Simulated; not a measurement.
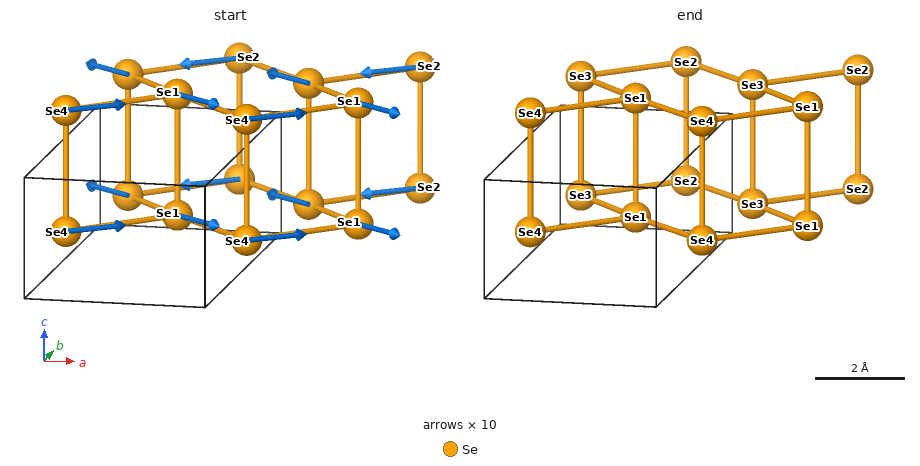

The structure of solid Se (built on the database_18 type) before (left) and after (right) a relaxation, at one scale. The blue arrows give the displacements (the part carried along by the change of the cell is left out), 10 times their true length.

A ball-and-stick model of the cell of the calculation, repeated 2 × 1 × 2 with one cell outlined, seen slightly off an axis.

Case: structure listed in a database for this formula (P2_12_12, No. 18).

These are results of DFT PBEsol, scalar-relativistic, plane waves, PAW, not measurements. (plane-wave cutoff 420 eV; k-point mesh 10 × 6 × 14; occupations gaussian; smearing width 0.1 eV; no spin polarisation; cell and atoms relaxed; force threshold 0.01 eV/Å; at most 80 steps)

Q: What changed between the two?

A: The energy falls by 32.9 meV per atom in 8 accepted moves (12 points after the start). The largest force component goes from 0.33 to 0.0012 eV/Å. Pressure: 0.41 GPa at the start and 0.00 GPa at the end. The line search rejected the trial steps at points 4, 8, 10 of the run, counted from 0. The SCF was repeated once at an unchanged geometry on a basis and grid sized afresh for the cell, which shifted the energy by 0.2 meV per atom at most. The largest moves relative to the cell, 0.15 Å, are those of Se1, Se2, Se3 and Se4. Se2 goes roughly along [−2 −1 0]. Cell: a 4.207 → 4.000 Å (−4.9 %), b 7.908 → 7.912 Å (0.0 %), c 2.819 → 2.770 Å (−1.7 %). Volume −6.5 %. Some distances before and after: Se1–Se3 2.338 → 2.592 Å, Se1–Se4 3.044 → 2.834 Å, Se1–Se1 2.819 → 2.770 Å. The space group stays Pbam (No. 55). The run took about 2.9 core-minutes on a shared host.
